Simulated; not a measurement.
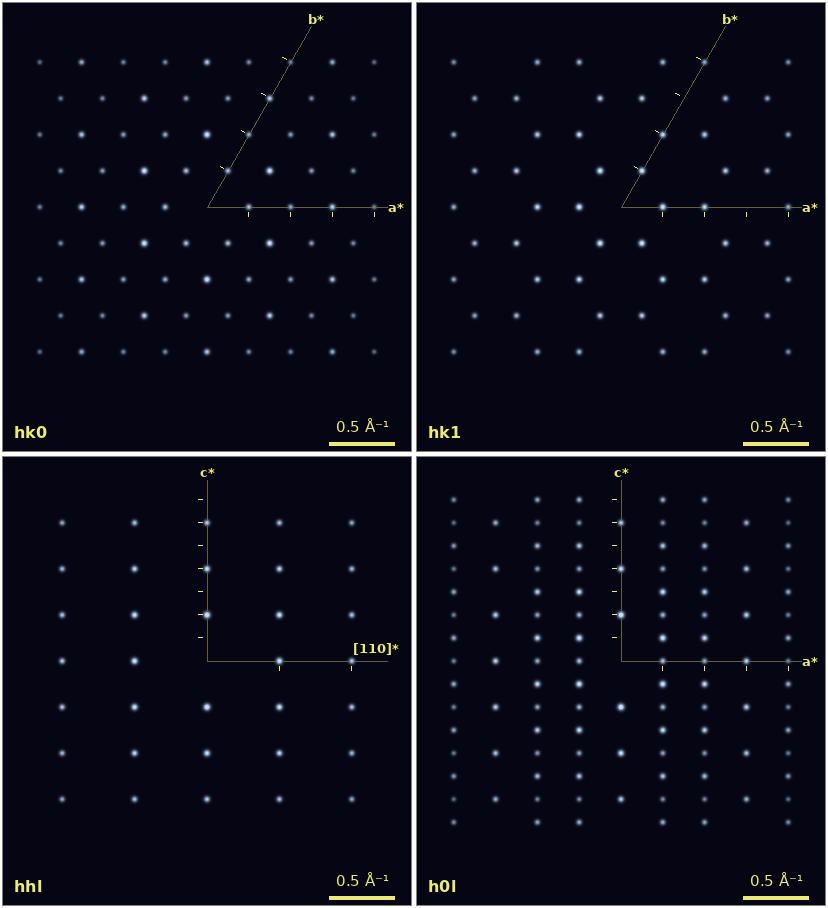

Four undistorted layers of reciprocal space, calculated for a single crystal (X-rays, kinematic |F|², B = 0.5 Å²). Tick marks count the reciprocal lattice steps of the conventional cell along each axis.

The compound is Tl. Structure: coordinates from a relaxation with DFT, r2SCAN, plane waves (500 eV) with PAW, scalar-relativistic.

**Read the reciprocal cell and give the direct cell.**

a* = 0.326, b* = 0.326, c* = 0.180 Å⁻¹, γ* = 60°; the cell is hexagonal with a = 3.54 Å, c = 5.56 Å (hexagonal axes).

**List the systematic absences.**

Reflections are present only under these conditions. hkl: no condition; hk0: no condition; h0l: no condition; hhl: l = 2n; 00l: l = 2n. The lattice is primitive (P). Further gaps, such as 0 3 1, 3 0 1, 3 0 3, come from atoms on special positions, not from the group's general conditions.

**Which space groups fit?**

The intensities have Laue symmetry 6/mmm (the hk0 layer shows 6mm, hk1 shows 6mm). With these conditions the candidates are P6_3mc (No. 186), P-62c (No. 190), P6_3/mmc (No. 194). Diffraction geometry alone does not choose among them; the structure has P6_3/mmc.

Timing: the r2SCAN relaxation behind this (2 atoms in its input) took 69 s of wall time on one thread (processor not recorded). The program was a development build.
